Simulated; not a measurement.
Zn3In2O6

```
CELL_PARAMETERS angstrom
3.40909 0.00000 0.00000
-1.70455 2.95236 0.00000
0.00000 0.00000 41.71298
ATOMIC_POSITIONS crystal
Zn 0.66667 0.33333 0.07101
Zn 0.33333 0.66667 0.40434
Zn 0.00000 0.00000 0.73768
Zn 0.00000 0.00000 0.26160
Zn 0.66667 0.33333 0.59493
Zn 0.33333 0.66667 0.92827
Zn 0.66667 0.33333 0.20222
Zn 0.33333 0.66667 0.53556
Zn 0.00000 0.00000 0.86889
In 0.66667 0.33333 0.33290
In 0.33333 0.66667 0.66623
In 0.00000 0.00000 0.99956
In 0.00000 0.00000 0.13686
In 0.66667 0.33333 0.47019
In 0.33333 0.66667 0.80352
O 0.00000 0.00000 0.08478
O 0.66667 0.33333 0.41811
O 0.33333 0.66667 0.75145
O 0.66667 0.33333 0.24942
O 0.33333 0.66667 0.58275
O 0.00000 0.00000 0.91608
O 0.66667 0.33333 0.13825
O 0.33333 0.66667 0.47158
O 0.00000 0.00000 0.80492
O 0.00000 0.00000 0.18965
O 0.66667 0.33333 0.52298
O 0.33333 0.66667 0.85632
O 0.66667 0.33333 0.02457
O 0.33333 0.66667 0.35790
O 0.00000 0.00000 0.69124
O 0.00000 0.00000 0.30870
O 0.66667 0.33333 0.64203
O 0.33333 0.66667 0.97536
```

Space group R3m; a structure from a database of computed crystals, not necessarily the ambient phase; started from the database structure prototype, which need not be the ambient phase; computed pressure about 6 GPa in this cell.

These are results of DFT, PBE, plane waves, PAW, not measurements.

Core electrons are frozen (PAW), and the valence fields are smoothed inside the atomic spheres.

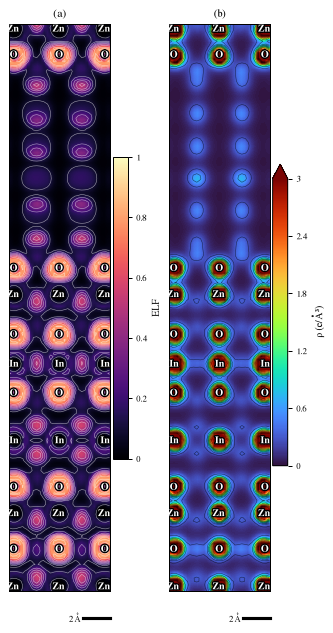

Figure 1. (a) electron localisation function; (b) valence charge density (pseudo) on the (100) plane of the conventional cell.

> Describe what can be read from this map.

- The plane passes through Zn, In and O nuclei.
- Zn–O (1.94 Å): ρ is about 0.66 e/Å³ halfway; the ELF peaks at about 0.85 in the valence shell of O, 0.6 Å from its nucleus, and is about 0.25 at the midpoint; no localised pair shows between them.
- In–O (2.17 Å): ρ is about 0.51 e/Å³ halfway; the ELF peaks at about 0.85 in the valence shell of O, 0.6 Å from its nucleus, and is about 0.15 at the midpoint; no shared electron pair shows on this line.
- In–O (2.20 Å): ρ is about 0.48 e/Å³ halfway; the ELF peaks at about 0.85 in the valence shell of O, 0.6 Å from its nucleus, and is about 0.15 at the midpoint (no localised pair shows between them).
- Between the atoms the lowest density in this plane is 0.02 e/Å³.

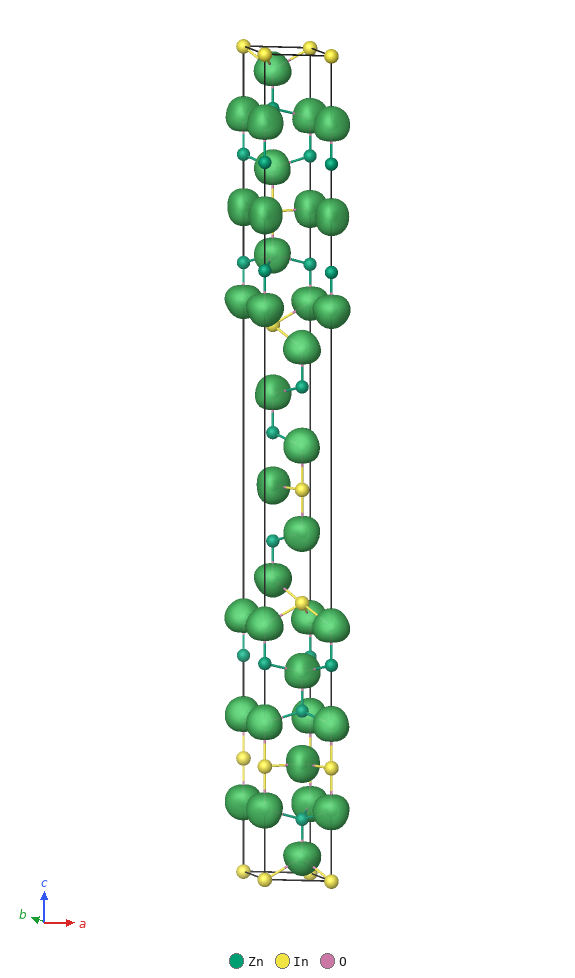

Figure 2. Isosurface of the electron localisation function at 0.6 (green), seen slightly off an axis. Only the valence region is drawn (cores and ρ < 0.01 e/Å³ removed). Sticks mark near contacts.

> Describe the localisation domains.

The surface consists of 18 regions wrapped around O (the valence shell of each), counted in one cell of 33 atoms. Any copies at cell faces, edges or corners count once. Profiles from the grid: In–O (1.97 Å): the ELF peaks at about 0.80 in the valence shell of O, 0.6 Å from its nucleus, and is about 0.15 at the midpoint: no shared electron pair shows on this line.

> Metal or insulator at this level of theory?

It is gapped, with a Kohn–Sham gap of 0.70 eV on the k-point mesh (the band edges may lie off the mesh, which would make the gap smaller).

The PBE band structure behind this (11 atoms in its input) took 15 s (wall time) on one NVIDIA H100 GPU, with 2 threads of AMD EPYC 7R13 (Zen 3). The host was shared, and the program was a development build.
